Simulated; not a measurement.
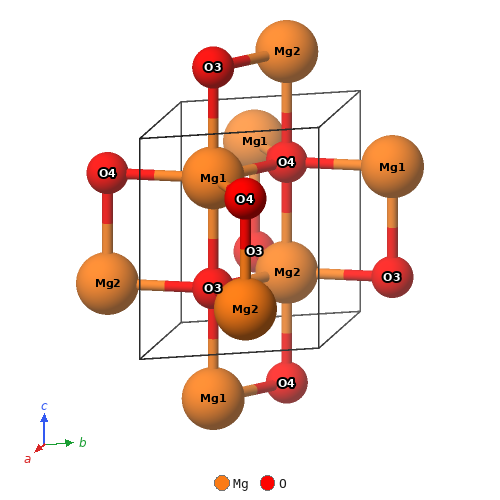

The system is MgO (P6_3/mmc, No. 194; 4 atoms in the cell); the picture shows the reference structure. 
- The energy is mapped over the lattice constants a and c of the conventional cell.
- Coordinates scanned: (1) lattice constant a (and b); (2) lattice constant c.
- Nothing is relaxed (symmetry fixes all fractional coordinates).
- Grid: 7 × 7 points.
- Points are written as (first, second).
- All energies are given in meV/atom relative to the lowest grid point.
- Method: DFT PBEsol, scalar-relativistic, plane waves, PAW. Settings: cutoff 520 eV, k-mesh 9×9×6 in the order of the run's cell vectors, gaussian smearing 0.05 eV, no spin polarisation.

Its coordinates:

```
CELL_PARAMETERS angstrom
3.49477 0.00000 0.00000
-1.74738 3.02656 0.00000
0.00000 0.00000 4.19471
ATOMIC_POSITIONS crystal
Mg 0.66667 0.33333 0.75000
Mg 0.33333 0.66667 0.25000
O 0.66667 0.33333 0.25000
O 0.33333 0.66667 0.75000
```

Range: lattice constant a (and b) from 3.320 to 3.670 Å; lattice constant c from 3.985 to 4.404 Å.

> What landscape does the calculation give?

The lowest grid point is at (3.495 Å, 4.195 Å). It is the only kind of minimum in the scanned range. The highest grid point, (3.320 Å, 3.985 Å), lies 119 meV/atom above the lowest. Round the minimum the valley is somewhat tilted: raising lattice constant a (and b) shifts the best value of lattice constant c downwards (coupling k₁₂/√(k₁₁k₂₂) about 0.4). The gap on the k-mesh is 3.3 eV at the lowest point and runs from 2.6 to 4.1 eV over the map.

```csv
"lattice constant c ↓, lattice constant a (and b) →",3.320,3.378,3.437,3.495,3.553,3.611,3.670
4.404,57,28,16,18,32,56,87
4.335,55,24,9,9,20,41,70
4.265,57,23,6,2,11,29,55
4.195,63,26,6,0,6,21,45
4.125,75,35,12,3,5,18,38
4.055,93,50,24,11,11,21,38
3.985,119,72,43,28,24,31,45
```

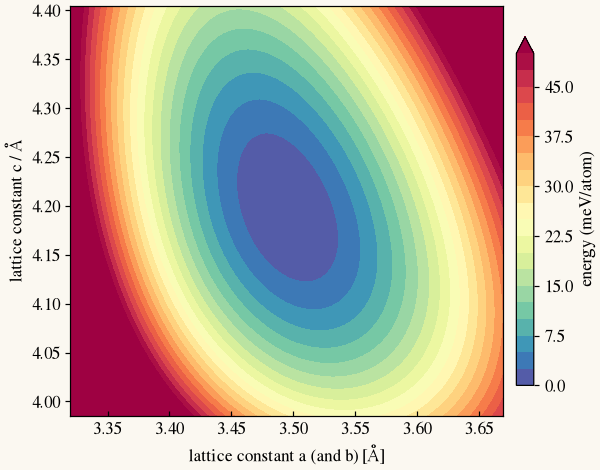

The picture shows filled contours, one colour for all values above the top of the scale. Between grid points the surface is interpolated.

Time for the 49 points that were run: 6.5 min on 1 thread of Arm Neoverse N1, with other jobs on the host.

PAW datasets: the set soft_1.
